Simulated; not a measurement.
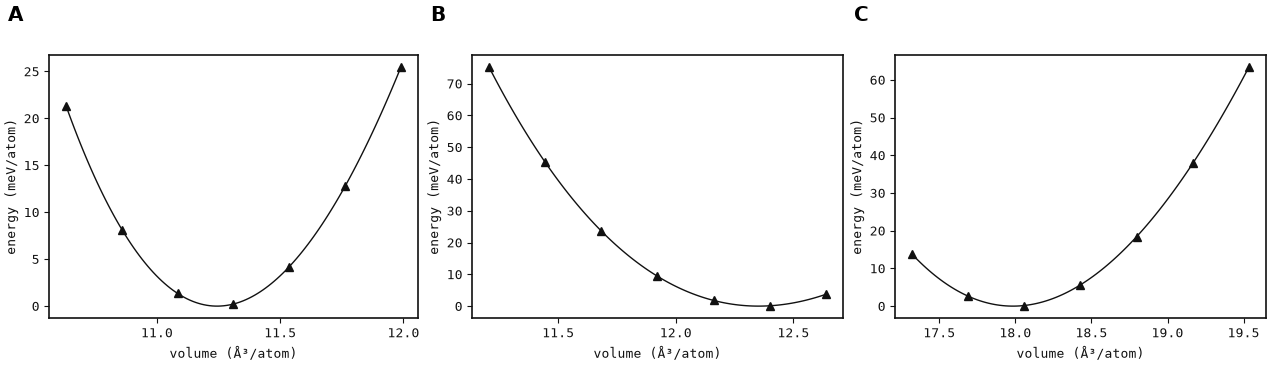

Each panel shows the energy against volume for one of these solids: GaN, P6_3mc (No. 186); Nb, Im-3m (No. 229); SnO₂, P4_2/mnm (No. 136).

Computed with an electronic-structure code: plane-wave DFT, no spin polarisation; energies at scaled volumes of the given cell, shape and fractions fixed, counted from the fit's minimum, third-order Birch-Murnaghan fit. Level: RPBE with D4.

Which panel belongs to which solid?

Answer. A is GaN (energy from 0.21 meV/atom to 25.43 meV/atom, V0 11.24 Å³/atom, B0 185 GPa); B is SnO₂ (energy from 0.11 meV/atom to 75.12 meV/atom, V0 12.35 Å³/atom, B0 188 GPa); C is Nb (energy from 0.16 meV/atom to 63.32 meV/atom, V0 17.98 Å³/atom, B0 171 GPa).

For GaN, limits of the calculation: the functional was run on potentials made for another functional; the atomic fractions, and in a volume scan the shape, are frozen while scaling, which makes layered, chain and framework solids too stiff.

For Nb, limits of the calculation: the functional was run on potentials made for another functional.

For SnO₂, limits of the calculation: the functional was run on potentials made for another functional; the atomic fractions, and in a volume scan the shape, are frozen while scaling, which makes layered, chain and framework solids too stiff.

Time and hardware: 3 timed runs behind this (RPBE+D4 equation of state) took 2.5 to 41 s of wall time each, on 2 threads of various AMD EPYC and Intel Xeon processors. The hosts were shared with other jobs. The program was a development build.
